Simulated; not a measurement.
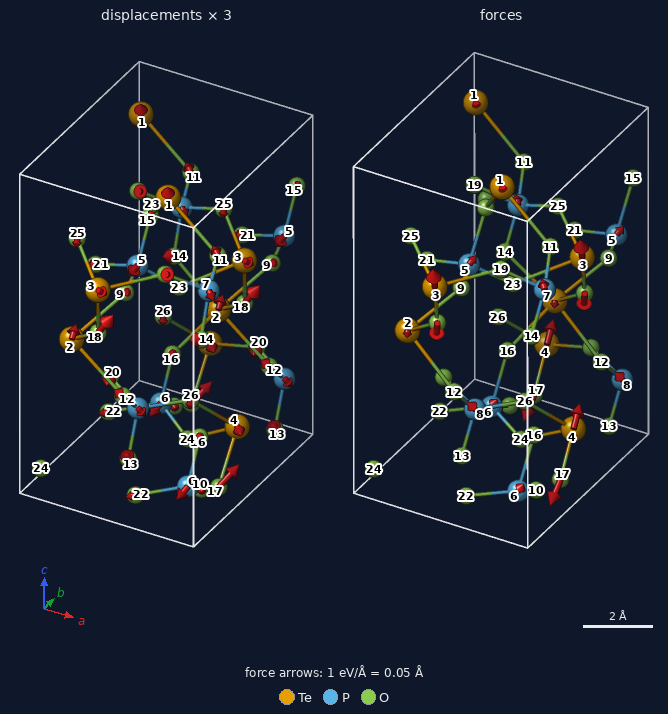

Left: a crystal of Te₂P₂O₉ (set up in Cc) in its unrelaxed database cell, with red arrows for the displacements applied to it (without the part that the change of the cell carries along). Right: the displaced structure with the computed forces. Besides, the cell is strained by +2.4 % along c, +1.2 % along b, +0.1 % roughly along a (volume +3.7 %). A ball-and-stick model of the conventional cell (2 times the calculation's cell), seen slightly off an axis. Lengths and directions refer to the drawn axes.

Theory: DFT PBE, scalar-relativistic, plane waves, PAW. (plane-wave cutoff 420 eV; k-point mesh 6 × 6 × 4; occupations gaussian; smearing width 0.02 eV; no spin polarisation)

**Where do the forces point?**

Atoms are displaced by up to 0.31 Å (root mean square over those that move 0.15 Å) relative to the cell: O17 0.31 Å roughly along [3 1 3], P6 0.18 Å roughly along [−3 −1 −3], Te1 0.17 Å roughly along [1 −1 2]. No relaxation follows. Among the bonded contacts that change: O–Te 1.914 → 1.591 to 2.205 Å, O–P 1.558 → 1.478 to 1.792 Å, O–Te 2.124 → 2.062 to 2.306 Å, O–Te 2.072 → 2.038 to 2.182 Å. The space group stays Cc (No. 9). It costs 365 meV per atom. Pressure: 4.6 GPa before, 10.7 GPa after. The principal stresses (compression positive) are 16.8 GPa along [1 0 3], 9.8 GPa along b, 5.6 GPa roughly along a. The largest forces, 18 eV/Å, act on O17 and O18; on O17 it points along [−1 −1 −2]. The forces mostly point back along the displacements (cosine −0.71).

Of two timed runs behind this (PBE single point; inputs of 26 atoms), the shorter took 2.2 min of wall time and the longer 2.8 min, on 4 threads of Arm Neoverse N1. Launch command: `dft run input.yaml --threads 4 --pin off --max-ram 7168MiB --backend cpu --events-out ev --progress --plain --runs-dir out`. The hosts were shared, so the times are rough. The program was a development build.
